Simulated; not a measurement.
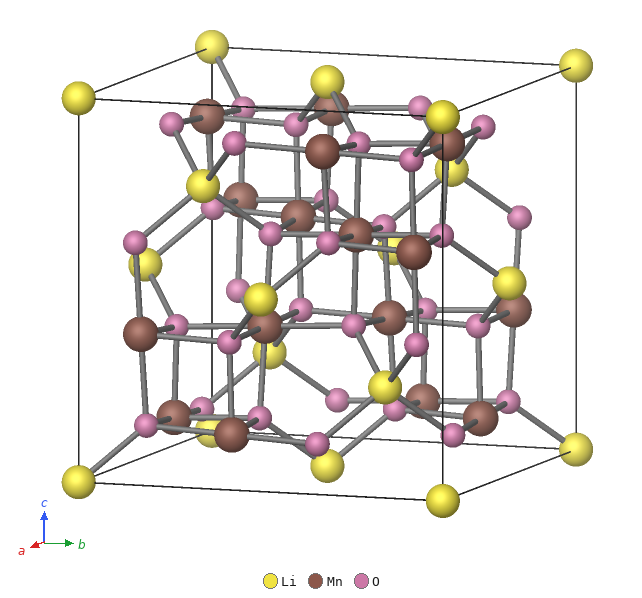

Ball-and-stick model, viewed slightly off an axis. The conventional unit cell is drawn as a box. Cell: a = 8.31 Å, b = 8.31 Å, c = 8.31 Å, α = 90.00°, β = 90.00°, γ = 90.00°.

The structure is a structure as deposited in the Crystallography Open Database, scaled to 102.1 % of the listed volume; no relaxation was done. An electronic-structure calculation with the program was run on it.

### Caption:

The formula is LiMn2O4. Its lattice is face-centred cubic, its space group Fd-3m (No. 227). Type of structure: spinel. The cell has 56 atoms, namely 8 Li, 16 Mn, 32 O. The coordination shell of Li holds four O in a tetrahedral arrangement at about 2.0 Å. Mn bonds to six O in a distorted octahedral arrangement at about 2.0 Å. The coordination shell of O holds three Mn and one Li (about 2.0 Å to Mn, 2.0 Å to Li). Some metal-metal contacts may not be counted. The bonds build a three-dimensional framework.

Computational set-up: DFT, PAW plane waves, PBE, an energy cutoff of 420 eV, k-points about 0.26 Å⁻¹ apart, Fermi-Dirac smearing of 0.096 eV, collinear spins.

### Which atoms carry magnetic moments in this run, and how do they order?

The state reached is ferromagnetic. Sizes: Mn 2.2 μB; net moment 10.1 μB in the run's cell of 14 atoms.

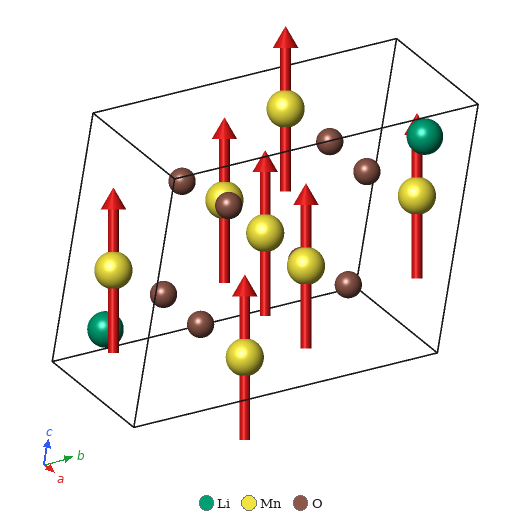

Site moments above 0.25 μB as arrows, small induced ones on non-metal atoms left out (red along the largest or up, blue against, purple across). The run's cell of 14 atoms is drawn, so axes and origin can differ from the first picture.

### What is the band gap, if any?

No gap: in this calculation bands cross the Fermi level.

### What net charge does each kind of atom have (Bader)?

Li +0.89 e; Mn +1.72 e; O -1.08 e.

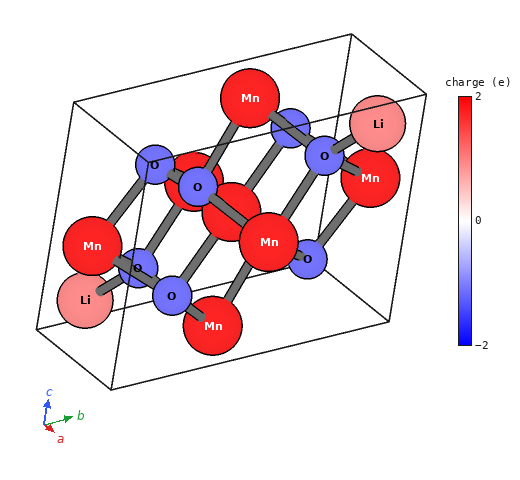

The atoms coloured by those charges. The run's cell of 14 atoms is drawn, so axes and origin can differ from the first picture.

### Can this geometry be taken as optimised?

No. The largest force is 1.09 eV/Å, on O. The pressure is -11.7 GPa, so the cell would contract.

Cost: the run behind this (14 atoms in its input) took 2 min on 2 threads (processor not recorded). Command: `dft run input.yaml --threads 2 --pin off --max-ram 5120MiB --backend cpu --events-out ev --progress --plain --runs-dir out`. The program was a development build.
